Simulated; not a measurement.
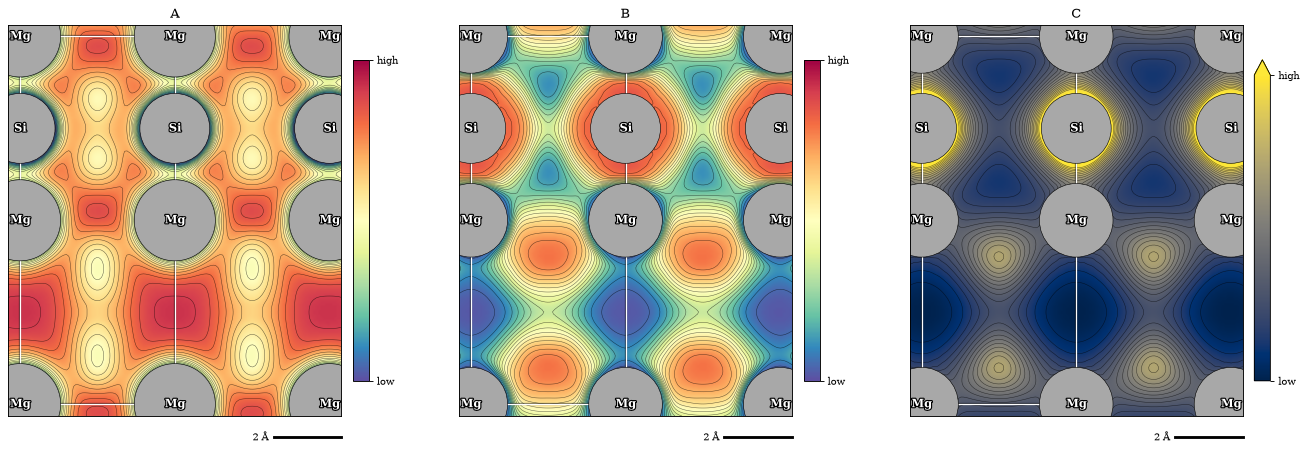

Mg$_{2}$Si: 3 fields on the (100) plane of the conventional cell, with unlabelled colour scales. Grey discs cover the atomic cores.

Space group R-3m; changed on purpose from its base cell (equal xy, yz and zx shear strains of -2 %, PAW files); computed pressure about −3 GPa in this cell.

All numbers below come from DFT, LDA, PAW with the program's default frozen-core files, scalar-relativistic.

The panels show electron localisation function, electrostatic potential energy of an electron and valence pseudo-density in some order. Assign them.

Panel A: electrostatic potential energy of an electron (low next to the atoms, rising into the space between them). Panel B: electron localisation function. Panel C: valence pseudo-density. From the grid: Mg–Si (2.71 Å): ρ at the midpoint is about 0.24 e/Å³, with its minimum of 0.19 e/Å³ about 1.1 Å from Mg; the ELF peaks at about 0.85 in the valence shell of Si, 1.1 Å from its nucleus, and is about 0.80 at the midpoint.

The run behind this (3 atoms in its input) took 4.6 s (wall time) on one thread of Intel Xeon 6975P-C (Granite Rapids), with a peak memory of 0.45 GiB. The host was shared, so the time is rough. The program was a development build.
